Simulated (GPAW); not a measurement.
# TiTeSe (P3m1) in GPAW: convergence with k mesh

Aim: find how far k mesh must go before the results for TiTeSe settle, at PBE. This setting moves, with any that are tied to it; all else stays.

Everything below comes from runs of GPAW 26.7.0. Logs are shortened: lines on timing, memory, paths and dates and some standing lists are left out, and cuts for length are marked. The log counts tension as positive stress, the text compression.

## (1) Starting point

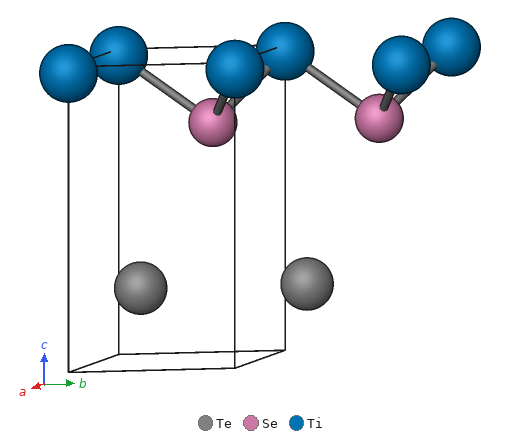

The structure, seen slightly off an axis (tellurium grey, selenium pink, titanium blue).

The cell comes from a database or a generator and needn't be the stable form of this composition.

## (2) With k mesh 2 × 2 × 1

run.py

```python
from ase.dft.bandgap import bandgap
from ase.io import read, write
from ase.units import GPa
from gpaw import GPAW, PW

atoms = read('POSCAR')

calc = GPAW(mode=PW(600),
            xc='PBE',
            kpts={'size': (2, 2, 1), 'gamma': True},
            occupations={'name': 'fermi-dirac', 'width': 0.05},
            nbands=24,
            convergence={'density': 1e-05, 'energy': 1e-05},
            maxiter=100,
            txt='gpaw.txt')
atoms.calc = calc
energy = atoms.get_potential_energy()
forces = atoms.get_forces()
stress = atoms.get_stress()
calc.write('gs.gpw')
write('result.traj', atoms)
print(f'Energy: {energy:.6f} eV')
print('Forces (eV/A):')
print(forces.round(4))
print('Stress (GPa):', (stress / GPa).round(3))
print('Fermi level:', round(calc.get_fermi_level(), 4), 'eV')
print(f'Gap: {bandgap(calc)[0]:.4f} eV, direct: {bandgap(calc, direct=True)[0]:.4f} eV')
```

POSCAR

```
TiTeSe
1.0
    3.6851279116      0.0000000000      0.0000000000
   -1.8425639558      3.1914143876      0.0000000000
    0.0000000000      0.0000000000      6.6347506049
Te Se Ti
1 1 1
Direct
    0.6666666667      0.3333333333      0.2516679400
    0.3333333333      0.6666666667      0.7696176800
    0.0000000000      0.0000000000      0.9787153900
```

Potentials or basis: GPAW PAW data sets (gpaw-data 1.2.1), pw.

Started as:

```
OMP_NUM_THREADS=1 python run.py
```

gpaw.txt:

```text
__  _  _
 | _ |_)|_||  |
 |__||  | ||/\| - 26.7.0

Input parameters:
  mode=PW(ecut=600.0),
  convergence={'density': 1e-05, 'energy': 1e-05},
  kpts=MonkhorstPack(size=(2, 2, 1), gamma=True),
  maxiter=100,
  nbands=24,
  occupations=Occupations(name='fermi-dirac', width=0.05),
  xc=XC(name='PBE')

Diagonalizing LCAO Hamiltonian
Converting LCAO to pw mode

       Ti
        Se

            Te

Atoms  # Å, Bohr magnetons
|   | symbol |         x |        y |        z |    initial magnetic moments |
|---|--------|-----------|----------|----------|-----------------------------|
| 0 |     Te |  1.842564 | 1.063805 | 1.669754 | ( 0.0000,  0.0000,  0.0000) |
| 1 |     Se | -0.000000 | 2.127610 | 5.106221 | ( 0.0000,  0.0000,  0.0000) |
| 2 |     Ti |  0.000000 | 0.000000 | 6.493533 | ( 0.0000,  0.0000,  0.0000) |

Unit cell  # Å
| periodic |         x |        y |        z |  lengths |     angles |
|----------|-----------|----------|----------|----------|------------|
|      yes |  3.685128 | 0.000000 | 0.000000 | 3.685128 |  90.000000 |
|      yes | -1.842564 | 3.191414 | 0.000000 | 3.685128 |  90.000000 |
|      yes |  0.000000 | 0.000000 | 6.634751 | 6.634751 | 120.000000 |

Number of symmetries: 6
Symmetry operations  # r_c * U_cc + t_c -> r_c
|   | kind |            matrix            |
|---|------|------------------------------|
| 0 |  σ   |  1, 1, 0,  0,-1, 0,  0, 0, 1 |
| 1 |  E   |  1, 0, 0,  0, 1, 0,  0, 0, 1 |
| 2 |  C3  |  0, 1, 0, -1,-1, 0,  0, 0, 1 |
| 3 |  σ   |  0,-1, 0, -1, 0, 0,  0, 0, 1 |
| 4 |  σ   | -1, 0, 0,  1, 1, 0,  0, 0, 1 |
| 5 |  C3  | -1,-1, 0,  1, 0, 0,  0, 0, 1 |

BZ-sampling:
  Number of BZ points: 4
  Number of IBZ points: 2

  Monkhorst-Pack size: [2, 2, 1]
  Monkhorst-Pack shift: [0.25, 0.25, 0.0]

K-points  # in reciprocal-cell coordinates
|   |                                coordinates |     weight |
|---|--------------------------------------------|------------|
| 0 | (  0.00000000,   0.00000000,   0.00000000) | 0.25000000 |
| 1 | (  0.50000000,   0.50000000,   0.00000000) | 0.75000000 |

Plane wave coefficients: 2625
Cutoff: 600.0 eV

Spin-components: 1 (collinear spins)
Bands:           24
Projectors:      16
Spin-degeneracy: 2
Datatype:        complex128

Parallelization:
  kpt:    1
  domain: 1
  band:   1

Density:
  Valence electrons: 24.0
  Components: 1
  Grid points: [21 21 40]
  Charge: 0.0  # |e|

Potential:
  Grid points: [21 21 40]

species:
  Te:
    name:    Tellurium
    Z:       52.0
    valence: 6
    core:    46
    charge:  0.0  # [|e|]
    compensation charges:
      type: gauss
      rc: 0.36  # [Å]
      lmax: 2
    cutoffs:
      filter: 2.09  # [Å]
      core: 3.17  # [Å]
    projectors
    | kind |    occ | energy [eV] | rcut [Å] |
    |------|--------|-------------|----------|
    |   5s |  2.000 |     -15.089 |    1.180 |
    |   5p |  4.000 |      -5.955 |    1.196 |
    |    s |        |      12.123 |    1.180 |
    |    p |        |      21.256 |    1.196 |
    |    d |        |       0.000 |    1.238 |

    Using partial waves for Te as LCAO basis

  Se:
    name:    Selenium
    Z:       34.0
    valence: 6
    core:    28
    charge:  0.0  # [|e|]
    compensation charges:
      type: gauss
      rc: 0.27  # [Å]
      lmax: 2
    cutoffs:
      filter: 1.77  # [Å]
      core: 2.67  # [Å]
    projectors
    | kind |    occ | energy [eV] | rcut [Å] |
    |------|--------|-------------|----------|
    |   4s |  2.000 |     -17.277 |    0.847 |
    |   4p |  4.000 |      -6.512 |    1.005 |
    |    s |        |       9.935 |    0.847 |
    |    p |        |      20.699 |    1.005 |
    |    d |        |       0.000 |    0.847 |

    Using partial waves for Se as LCAO basis

  Ti:
    name:    Titanium
    Z:       22.0
    valence: 12
    core:    10
    charge:  0.0  # [|e|]
    compensation charges:
      type: gauss
      rc: 0.38  # [Å]
      lmax: 2
    cutoffs:
      filter: 2.23  # [Å]
      core: 1.02  # [Å]
    projectors
    | kind |    occ | energy [eV] | rcut [Å] |
    |------|--------|-------------|----------|
    |   3s |  2.000 |     -62.623 |    1.270 |
    |   4s |  2.000 |      -4.466 |    1.270 |
    |   3p |  6.000 |     -38.862 |    1.058 |
    |   4p |  0.000 |      -1.466 |    1.058 |
    |   3d |  2.000 |      -4.258 |    1.058 |
    |    d |        |      22.953 |    1.058 |

    Using partial waves for Ti as LCAO basis

Reference energy: -274118.229846  # eV

eigensolver:
  PPCG
  Converge bands: occupied
  niter=2

density mixing:
  MSR1-Mixer
  Pratt-step length: 0.05
  Maximum mixing coefficient: 0.75
  Old densities: 10
  SVD Regularization: 0.005
  Good broyden scale: 1.0
  Trust region scale: 1.0
  Backstep threshold: 4.0
  History deletion threshold: 6.0
  Fourier metric: weight=20.0, sigma=0.015

occupation numbers:
  Fermi-Dirac:
    width: 0.0500  # eV

poisson solver:
  ecut: 4800.0  # eV

xc functional:
  name: PBE with 2 nearest neighbor stencil

convergence criteria:
- Maximum integral of absolute [dens]ity change: 1e-05 electrons / valence electron
- Maximum [total energy] change in last 3 cyles: 1e-05 eV / valence electron
- Maximum integral of absolute [eigenst]ate change: 4e-08 eV^2 / valence electron
maximum number of iterations: 100

SCF iterations
|iter     | |      energy | eigst |  dens |
|---------|-|-------------|-------|-------|
|iter:   1| |  -15.372983 | +0.14 |       |
|iter:   2| |  -15.289879 | -2.26 | -1.21 |
|iter:   3| |  -15.103616 | -2.00 | -1.25 |
|iter:   4| |  -15.110119 | -2.62 | -1.61 |
|iter:   5| |  -15.083609 | -2.97 | -1.68 |
|iter:   6| |  -15.083202 | -3.81 | -2.08 |
|iter:   7| |  -15.083112 | -4.89 | -2.85 |
|iter:   8| |  -15.083190c| -5.72 | -3.22 |
|iter:   9| |  -15.083172c| -6.68 | -3.78 |
|iter:  10| |  -15.083171c| -7.89c| -4.43 |
|iter:  11| |  -15.083171c| -8.37c| -5.06c|

Converged in 11 steps
Energy contributions relative to reference atoms: (reference = -274118.229846)

Energy contributions:
  Kinetic:          22.409587
  Coulomb:         -22.070700
  Zero:              0.114121
  External:          0.000000
  Xc:              -15.510738
  Entropy:          -0.050883
  Spinorbit:         0.000000
  ----------------------------
  Free energy:     -15.108612
  Extrapolated:    -15.083171

dipole moment: (-4.713678, -10.777585, 17.242686)  # |e|*Ang

Fermi level: 6.225
Eigenvalues  # (at kpt = [0.000, 0.000, 0.000])
| band index |      eig [eV] | occ [0-2] |
|------------|---------------|-----------|
|          0 |       -51.232 |     2.000 |
|        ... |               |           |
|          2 |       -27.548 |     2.000 |
|          3 |       -27.429 |     2.000 |
|          4 |        -7.551 |     2.000 |
|          5 |        -5.970 |     2.000 |
|          6 |         0.866 |     2.000 |
|          7 |         3.623 |     2.000 |
[... 8 lines left out ...]
|         16 |         9.258 |     0.000 |
|         17 |        10.544 |     0.000 |
|        ... |               |           |
|         23 |        16.846 |     0.000 |

No gap
No difference between direct/indirect transitions

Forces  # eV/Ang
|       x |        y |        z |
|---------|----------|----------|
| 0.00000 | -0.00000 |  1.07767 |  # Te   0
| 0.00000 |  0.00000 | -0.23109 |  # Se   1
| 0.00000 | -0.00000 | -0.84658 |  # Ti   2

Stress tensor  # eV/Ang^3
|         x |         y |         z |
|-----------|-----------|-----------|
|  0.001604 | -0.000000 | -0.000000 |
| -0.000000 |  0.001604 | -0.000000 |
| -0.000000 | -0.000000 | -0.012904 |

# Writing to gs.gpw (mode='')
```

It took 5.3 s on 1 thread of Arm Neoverse V1, shared host; peak memory 0.16 GiB.

What came out:

* Free energy: -15.1086 eV
* Pressure: 0.5 GPa
* Largest force: 1.078 eV/Å
* Band gap on the k mesh: none (metal or under the smearing width)

## (3) With k mesh 3 × 3 × 2

Changes to run.py since step 2:

```diff
@@ -9,3 +9,3 @@
             xc='PBE',
-            kpts={'size': (2, 2, 1), 'gamma': True},
+            kpts={'size': (3, 3, 2), 'gamma': True},
             occupations={'name': 'fermi-dirac', 'width': 0.05},
```

POSCAR is that of step 2.

Potentials or basis: GPAW PAW data sets (gpaw-data 1.2.1), pw.

Started as:

```
OMP_NUM_THREADS=1 python run.py
```

It took 10 s on 1 thread of Arm Neoverse V1, shared host; peak memory 0.16 GiB.

Results:

```yaml
Free_energy: -15.9412 eV
Pressure: 0.4 GPa
Largest_force: 0.356 eV/Å
Band_gap_on_the_k_mesh: none (metal or under the smearing width)
```

## (4) With k mesh 4 × 4 × 2

Changes to run.py since step 3:

```diff
@@ -9,3 +9,3 @@
             xc='PBE',
-            kpts={'size': (3, 3, 2), 'gamma': True},
+            kpts={'size': (4, 4, 2), 'gamma': True},
             occupations={'name': 'fermi-dirac', 'width': 0.05},
```

POSCAR is that of step 3.

Started as:

```
OMP_NUM_THREADS=1 python run.py
```

Wall time 13 s (1 thread of Arm Neoverse V1, shared host); peak memory 0.17 GiB.

Results:

```yaml
Free_energy: -16.0778 eV
Pressure: 0.2 GPa
Largest_force: 0.275 eV/Å
Band_gap_on_the_k_mesh: none (metal or under the smearing width)
```

## (5) With k mesh 5 × 5 × 3

Changes to run.py since step 4:

```diff
@@ -9,3 +9,3 @@
             xc='PBE',
-            kpts={'size': (4, 4, 2), 'gamma': True},
+            kpts={'size': (5, 5, 3), 'gamma': True},
             occupations={'name': 'fermi-dirac', 'width': 0.05},
```

POSCAR is that of step 4.

Started as:

```
OMP_NUM_THREADS=1 python run.py
```

It took 18 s on 1 thread of Arm Neoverse V1, shared host; peak memory 0.17 GiB.

The run converged. Its results:

* Free energy: -16.1209 eV
* Pressure: 0.2 GPa
* Largest force: 0.207 eV/Å
* Band gap on the k mesh: none (metal or under the smearing width)

## (6) With k mesh 6 × 6 × 3

Changes to run.py since step 5:

```diff
@@ -9,3 +9,3 @@
             xc='PBE',
-            kpts={'size': (5, 5, 3), 'gamma': True},
+            kpts={'size': (6, 6, 3), 'gamma': True},
             occupations={'name': 'fermi-dirac', 'width': 0.05},
```

POSCAR is that of step 5.

Potentials or basis: GPAW PAW data sets (gpaw-data 1.2.1), pw.

Started as:

```
OMP_NUM_THREADS=1 python run.py
```

Wall time 24 s (1 thread of Arm Neoverse V1, shared host); peak memory 0.18 GiB.

Results (log left out):

| Property | Result |
| --- | --- |
| Free energy | -16.1350 eV |
| Pressure | 0.2 GPa |
| Largest force | 0.186 eV/Å |
| Band gap on the k mesh | none (metal or under the smearing width) |

## (7) With k mesh 8 × 8 × 4

Changes to run.py since step 6:

```diff
@@ -9,3 +9,3 @@
             xc='PBE',
-            kpts={'size': (6, 6, 3), 'gamma': True},
+            kpts={'size': (8, 8, 4), 'gamma': True},
             occupations={'name': 'fermi-dirac', 'width': 0.05},
```

POSCAR is that of step 6.

Started as:

```
OMP_NUM_THREADS=1 python run.py
```

Wall time 47 s (1 thread of Arm Neoverse V1, shared host); peak memory 0.21 GiB.

It converged, with:

```
Free energy            : -16.1417 eV
Pressure               : 0.2 GPa
Largest force          : 0.181 eV/Å
Band gap on the k mesh : none (metal or under the smearing width)
```

## (8) With k mesh 9 × 9 × 5

Changes to run.py since step 7:

```diff
@@ -9,3 +9,3 @@
             xc='PBE',
-            kpts={'size': (8, 8, 4), 'gamma': True},
+            kpts={'size': (9, 9, 5), 'gamma': True},
             occupations={'name': 'fermi-dirac', 'width': 0.05},
```

POSCAR is that of step 7.

Started as:

```
OMP_NUM_THREADS=1 python run.py
```

Run time: 66 s. Hardware: 1 thread of Arm Neoverse V1, shared host; peak memory 0.23 GiB.

The run converged. Its results:

| Quantity | Value |
| --- | --- |
| Free energy | -16.1417 eV |
| Pressure | 0.2 GPa |
| Largest force | 0.188 eV/Å |
| Band gap on the k mesh | none (metal or under the smearing width) |

## (9) With k mesh 11 × 11 × 6

Changes to run.py since step 8:

```diff
@@ -9,3 +9,3 @@
             xc='PBE',
-            kpts={'size': (9, 9, 5), 'gamma': True},
+            kpts={'size': (11, 11, 6), 'gamma': True},
             occupations={'name': 'fermi-dirac', 'width': 0.05},
```

POSCAR is that of step 8.

Potentials or basis: GPAW PAW data sets (gpaw-data 1.2.1), pw.

Started as:

```
OMP_NUM_THREADS=1 python run.py
```

Run time: 1.8 min. Hardware: 1 thread of Arm Neoverse V1, shared host; peak memory 0.29 GiB.

Results (log left out):

```yaml
Free_energy: -16.1412 eV
Pressure: 0.2 GPa
Largest_force: 0.200 eV/Å
Band_gap_on_the_k_mesh: none (metal or under the smearing width)
```

## (10) Summary

| k mesh | energy less the tightest run, at zero smearing (meV/atom) | pressure (GPa) | largest force (eV/Å) | SCF cycles | CPU time (s) | peak memory (GiB) |
| --- | --- | --- | --- | --- | --- | --- |
| 2 × 2 × 1 | 351.08 | 0.52 | 1.078 | 11 | 5.3 | 0.16 |
| 3 × 3 × 2 | 71.56 | 0.40 | 0.356 | 11 | 10 | 0.16 |
| 4 × 4 × 2 | 21.38 | 0.22 | 0.275 | 11 | 13 | 0.17 |
| 5 × 5 × 3 | 7.21 | 0.22 | 0.207 | 11 | 18 | 0.17 |
| 6 × 6 × 3 | 2.20 | 0.24 | 0.186 | 11 | 24 | 0.18 |
| 8 × 8 × 4 | -0.29 | 0.22 | 0.181 | 11 | 47 | 0.21 |
| 9 × 9 × 5 | -0.16 | 0.22 | 0.188 | 11 | 66 | 0.23 |
| 11 × 11 × 6 | 0.00 | 0.21 | 0.200 | 11 | 110 | 0.29 |

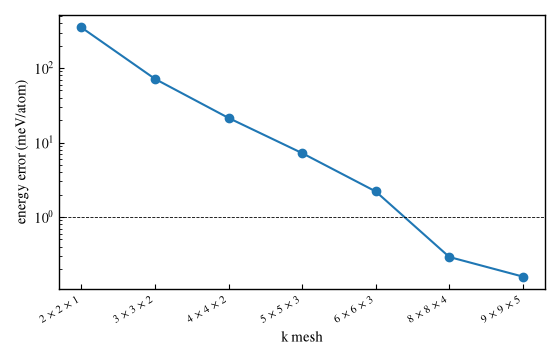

Size of the energy error against the tightest run, which is left out; errors under 0.01 meV/atom are drawn at 0.01, and the dashed line marks 1 meV/atom.

Against the tightest run, the energy stays within 1 meV/atom from 8 × 8 × 4 on; the pressure stays within 0.1 GPa from 4 × 4 × 2 on. Not settled before the last step: the largest force (to 0.005 eV/Å). Meshes of other sizes hit other points, so gaps and Fermi surfaces needn't settle smoothly. The tightest run that finished is the yardstick and may itself not be fully converged.

Caveats: this functional lacks dispersion, which binds the layers, so pressure and spacing across them come out too large.
